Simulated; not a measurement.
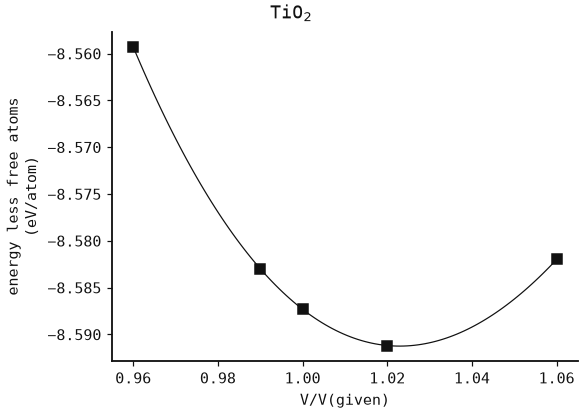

The picture above shows the energy less free atoms against V/V(given) for TiO₂, space group P4_2/mnm (No. 136).

The given structure:
```
Ti O
1.0
     4.59400    0.00000    0.00000
     0.00000    4.59400    0.00000
     0.00000    0.00000    2.95900
Ti O
2 4
Direct
  0.00000 0.00000 0.00000
  0.50000 0.50000 0.50000
  0.30600 0.30600 0.00000
  0.19400 0.80600 0.50000
  0.69400 0.69400 0.00000
  0.80600 0.19400 0.50000
```

Method: periodic Kohn-Sham DFT of a crystal at fixed atoms, scaled to the stated factor times the given cell; pressure positive in compression, energy less spherical unpolarised free atoms. Level: PBE.

- method: all-electron LAPW
- relativity: scalar
- k mesh: 7×7×10
- occupations: Fermi–Dirac
- smearing width: 0.05 eV
- basis error target: 0.5 (meV/atom)
- nucleus: Gaussian

V(given) is 10.41 Å³/atom.

From this curve and the settings, what does the calculation give for the pressure at the same points?

The pressure falls from 16.5 GPa at V/V(given) 0.96 to −7.5 GPa at 1.06, and changes sign near 1.02.

| V/V(given) | pressure (GPa) |
| --- | --- |
| 0.96 | 16.5 |
| 0.99 | 8.0 |
| 1.00 | 5.4 |
| 1.02 | 0.7 |
| 1.06 | −7.5 |

Keep in mind: the atomic fractions, and in a volume scan the shape, are frozen while scaling, which makes layered, chain and framework solids too stiff.

Run times: 5 timed runs behind this (inputs of 6 atoms) took 36 to 57 s of wall time each (median 37 s), on 2 threads of Intel Xeon 6975P-C (Granite Rapids) or Intel Xeon Platinum 8488C (Sapphire Rapids). Launch command: `dft run input.yaml --threads 2 --pin off --max-ram 6144MiB --backend cpu --events-out ev --progress --plain --runs-dir out`. The hosts were shared, and the program was a development build.
